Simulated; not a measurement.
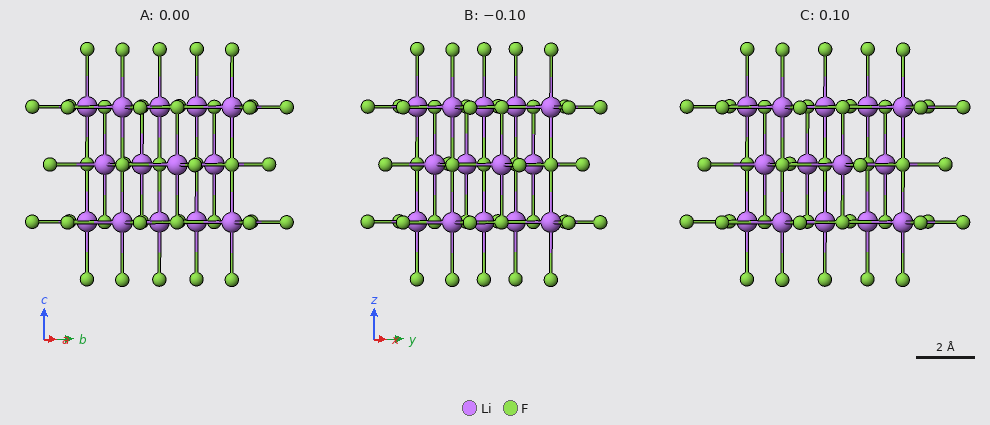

A crystal of LiF (Fm-3m): the cell is strained along y alone, with the atoms kept at their fractional coordinates. x, y and z are the Cartesian axes of the input. The picture is a ball-and-stick view of the conventional cell (4 times the calculation's cell), seen along the a axis, with a slight tilt. Lengths and directions refer to the drawn axes.

Theory: DFT PBE, scalar-relativistic, plane waves, PAW. Settings: plane-wave cutoff 420 eV; k-point mesh 10 × 10 × 10; occupations gaussian; smearing width 0.05 eV; no spin polarisation. Energies (free energies at the smearing named) are counted from the cell as listed in its source, which wasn't relaxed.

> Order these geometries by energy, lowest first.

Lowest first: A (the strain 0.00, 0.0 meV/atom), C (the strain 0.10, 11.2 meV/atom), B (the strain −0.10, 60.0 meV/atom). Over the whole scan: of the computed points the lowest is at the strain 0.025, −0.9 meV/atom. The end points stand at 60.0 meV/atom (−0.10) and 11.2 meV/atom (0.10). The unrelaxed reference is under a pressure of 2.1 GPa, which tilts the curve. The distortion takes the space group from Fm-3m to I4/mmm. At the strain −0.10 the cell of the drawing goes b 4.028 → 3.625 Å.

Run times: 10 of the runs behind this (PBE single point; inputs of 2 atoms) took 0.7 to 1.4 s of wall time each (median 1.3 s), on one thread of Arm Neoverse V1 (where recorded). Launch command of the longest: `dft run input.yaml --threads 1 --pin off --max-ram 1228MiB --backend cpu --events-out ev --progress --plain --runs-dir out`. Some hosts were shared, and the program was a development build.
